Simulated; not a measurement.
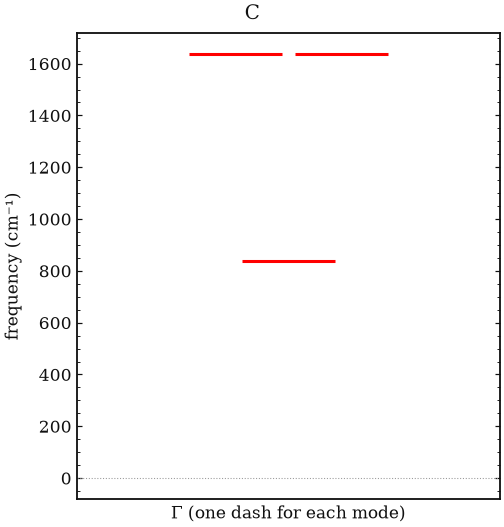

Plotted: zone-centre optical phonon frequencies (the three acoustic modes are left out) for C, space group R-3m (No. 166).

Starting cell:
```xyz
2
Lattice="1.2168 0.7025 2.8490 -1.2168 0.7025 2.8490 0.0000 -1.4050 2.8490" Properties=species:S:1:pos:R:3 pbc="T T T"
C     0.0000    0.0000    1.4211
C     0.0000    0.0000    7.1261
```

Method: harmonic phonon frequencies at the zone centre with atoms at rest in the given cell, without the long-range term of polar modes, the three translations left out, imaginary frequencies are negative; plane waves with PAW datasets, Γ-centred k mesh. Level: PBEsol, no spin polarisation.

- wave cutoff: 420 eV
- k mesh: 18×18×18
- occupations: fixed
- pressure: 15 GPa
- phonon method: linear response

This calculation gives: highest mode 1635.7 cm⁻¹ and lowest optical mode 837.3 cm⁻¹.

Now the cell is expanded by 14.7 % in volume, to 8.38 Å³/atom, with shape and atoms relaxed (pressure 3 GPa against 15). What happens?

The highest mode falls from 1635.7 to 1599.1 cm⁻¹ (−2.2 %) and the lowest optical mode rises from 837.3 to 864.0 cm⁻¹ (+3.2 %). The shift of the highest mode amounts to a Grüneisen parameter of 0.16.

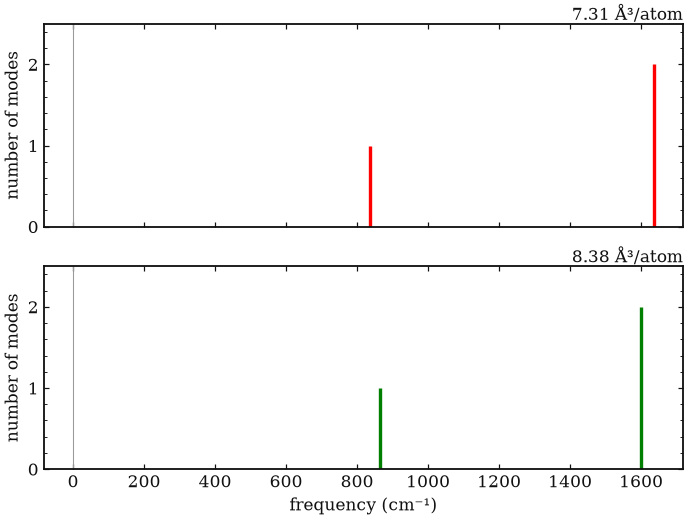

The two results together.

For 7.31 Å³/atom, limits of the calculation: a crossing between the sampled k points may be missed; response not fully shown to be converged on the k mesh; gap may have closed between mesh points.

For 8.38 Å³/atom, limits of the calculation: a crossing between the sampled k points may be missed; response not fully shown to be converged on the k mesh.

Of two timed runs behind this (PBEsol phonon), the shorter needed 2.3 min of wall time and the longer 2.8 min, on one thread of Intel Xeon at 2.7 GHz. Launch command: `dft run input.yaml --threads 1 --pin off --max-ram 3072MiB --backend cpu --events-out ev --progress --plain --runs-dir out`. The hosts were shared with other jobs. The program was a development build.
